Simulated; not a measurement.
Given this structure:

```xyz
25
Lattice="4.9300 0.0000 0.0000 -2.4650 4.2695 0.0000 0.0000 0.0000 25.7384" Properties=species:S:1:pos:R:3 pbc="T T T"
C     0.0000    0.0000    8.7676
C     3.6975    2.1347    8.7676
C     2.4650    0.0000    8.7676
C     1.2325    2.1347    8.7676
C     0.0000    1.4232    8.7676
C    -1.2325    3.5579    8.7676
C     2.4650    1.4232    8.7676
C     1.2325    3.5579    8.7676
C     2.4226    4.2456   12.1310
C     3.6550    2.1108   12.1308
C    -0.0426    4.2456   12.1328
C     1.1901    2.1107   12.1310
C     1.1900    0.6876   12.1307
C    -0.0426    2.8223   12.1323
C     3.6549    0.6877   12.1323
C     2.4226    2.8223   12.1309
C     2.4780    4.1882   15.4828
C     3.6793    2.0487   15.5225
C    -0.0463    4.1998   15.7263
C     1.2257    2.0194   15.4828
C    -0.0063    1.3303   15.5227
C    -1.2692    3.4600   15.4825
C     2.4479    1.3592   15.4826
C     1.2552    3.4482   15.7244
N     0.6051    3.8232   16.9708
```

### Summarise the structure in words.

Formula: C$_{24}$N. In the cell are 24 C, 1 N, which makes 1 formula unit. Each N has two C in a bent arrangement at 1.45 Å. The contacts within bonding distance build C and C8N layers parallel to (001).

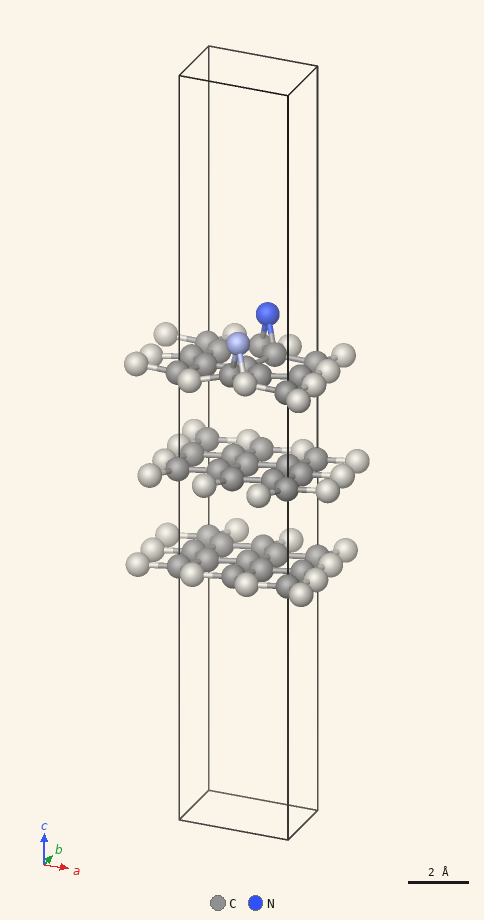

The figure gives a ball-and-stick picture of the atoms, viewed slightly off an axis. Thin lines show the simulation cell, with boundary atoms drawn in all their periodic places. Outside the box, the atoms bonded to those within are drawn, in fainter colours. Colours: carbon grey, nitrogen blue.

The initial geometry was a structure based on an entry of the Crystallography Open Database, from which, or from its relaxed cell, a slab was cut and an adsorbate added. The atoms were relaxed in a fixed cell with DFT PBE+D3(BJ), scalar-relativistic, plane waves, PAW, but for eight held in place.

The PBE+D3(BJ) relaxation behind this (25 atoms in its input) took 3.5 min (wall time) on 4 threads of Intel Xeon 6975P-C (Granite Rapids), with a peak memory of 1.6 GiB. Command: `dft run input.yaml --threads 4 --pin off --max-ram 10240MiB --backend cpu --events-out ev --progress --plain --runs-dir out`. The host was shared, and the program was a development build.
